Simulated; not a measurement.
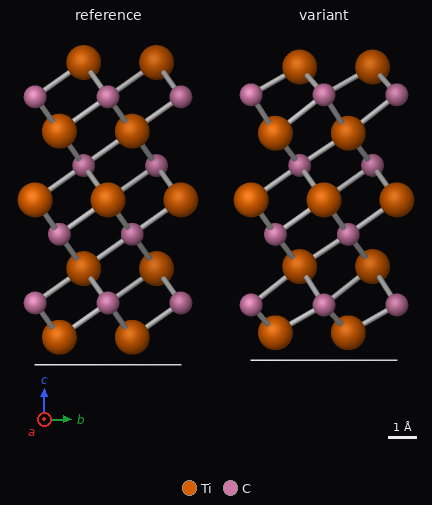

Left: a (1 1 1) slab of TiC as cut from the relaxed bulk. Right: the same structure after one change, at the same scale. The picture is a ball-and-stick view of the 2 × 2 repeat of the cell, outlined in the plane, without the vacuum, seen along the a axis.

Level of theory: DFT PBE, scalar-relativistic, plane waves, PAW. Settings: plane-wave cutoff 420 eV; occupations gaussian; smearing width 0.1 eV; no spin polarisation. The k-mesh is chosen for each cell (12×12×14, 12×12×1).

The atoms of the slab are relaxed at the bulk's in-plane cell.

And its effect?

Answer. The slab isn't stoichiometric; relaxing it gains 0.530 J/m². The top spacing, between the Ti and C planes, goes from 1.25 to 1.01 Å (−19.0 %), the bottom one (Ti to C) from 1.25 to 1.01 Å (−19.0 %). The cell stays as it was. The largest moves relative to the structure's centre, 0.16 Å, are those of Ti atoms. By element the largest moves are Ti 0.16 Å, C 0.07 Å. Some distances before and after: C–Ti 2.166 → 2.038 to 2.255 Å.

Wall times, where recorded: PBE single point (2 runs, 2 to 9 atoms), 9.8 to 18 s each; PBE relaxation (9 atoms), 80 s. They ran on one thread of Intel Xeon Platinum 8488C (Sapphire Rapids) or virtual AMD Turin (Zen 5). The times give a sense of scale, and aren't a controlled comparison. The hosts were shared with other jobs. The program was a development build.
